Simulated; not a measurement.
```yaml
crystal:
  lattice:
    - [3.65813, 0.00000, 0.00000]
    - [0.00000, 17.02178, 0.00000]
    - [0.00000, 0.00000, 3.87657]
  atoms:
    - { symbol: Mn, position: [0.00000, 0.44018, 0.75000] }
    - { symbol: Mn, position: [0.50000, 0.94018, 0.75000] }
    - { symbol: Mn, position: [0.50000, 0.05982, 0.25000] }
    - { symbol: Mn, position: [0.00000, 0.55982, 0.25000] }
    - { symbol: Mn, position: [0.00000, 0.05462, 0.75000] }
    - { symbol: Mn, position: [0.50000, 0.55462, 0.75000] }
    - { symbol: Mn, position: [0.50000, 0.44538, 0.25000] }
    - { symbol: Mn, position: [0.00000, 0.94538, 0.25000] }
    - { symbol: Mn, position: [0.50000, 0.31064, 0.75000] }
    - { symbol: Mn, position: [0.00000, 0.81064, 0.75000] }
    - { symbol: Mn, position: [0.00000, 0.18936, 0.25000] }
    - { symbol: Mn, position: [0.50000, 0.68936, 0.25000] }
    - { symbol: As, position: [0.50000, 0.16159, 0.75000] }
    - { symbol: As, position: [0.00000, 0.66159, 0.75000] }
    - { symbol: As, position: [0.00000, 0.33841, 0.25000] }
    - { symbol: As, position: [0.50000, 0.83841, 0.25000] }
```

Space group Cmcm; not relaxed (largest force 0.4 eV/Å); the calculation finds a residual pressure of about −9 GPa at this fixed cell; spin-polarised. Net moment 5.4 μB in the 8-atom cell of the calculation; not all magnetic orders were tried. Another magnetic order may lie lower. The cell comes from a database of computed structures, not from a measurement.

Computed with DFT PBE, scalar-relativistic, plane waves, PAW.

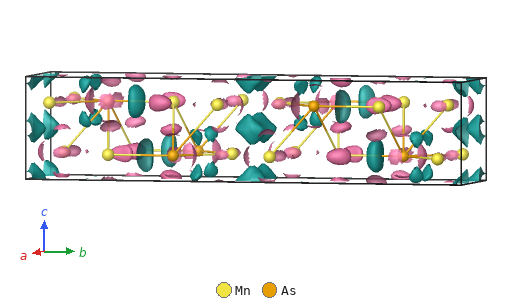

Mn3As. Bonding charge density, ρ(crystal) − Σ ρ(neutral atoms): teal surfaces at +0.03 and pink ones at −0.03 e/Å³, in the conventional cell of the magnetic structure seen at an oblique angle (the regions close to the nuclei are left out). Cores are masked to 0.9 Å (Mn) and 0.8 Å (As).

In a PAW calculation such maps are meaningful between the atoms, not at the nuclei.

Read the map: where is density gained and where lost?

As–Mn (2.54 Å): Δρ is +0.05 e/Å³ at the midpoint.
- Mn–Mn (2.67 Å): Δρ is +0.02 e/Å³ at the midpoint.
- Over the whole cell, outside the masked cores, the largest gain, 0.06 e/Å³, lies 1.1 Å from an arsenic nucleus and 1.4 Å from a manganese one, and the largest loss lies at the edge of the masked cores of Mn and As.
- In all about 0.12 e an atom is rearranged against the free atoms.
- Bader charges: Mn +0.11 to +0.66 and As −1.03 e.

Does the calculation give a gap?

It is metallic at this level of theory.

The SCF state may not be the lowest one: other magnetic or orbital orders weren't excluded.

Run time: 21 min on 2 threads of Arm Neoverse N1, on a shared host, peak memory 2.9 GiB.
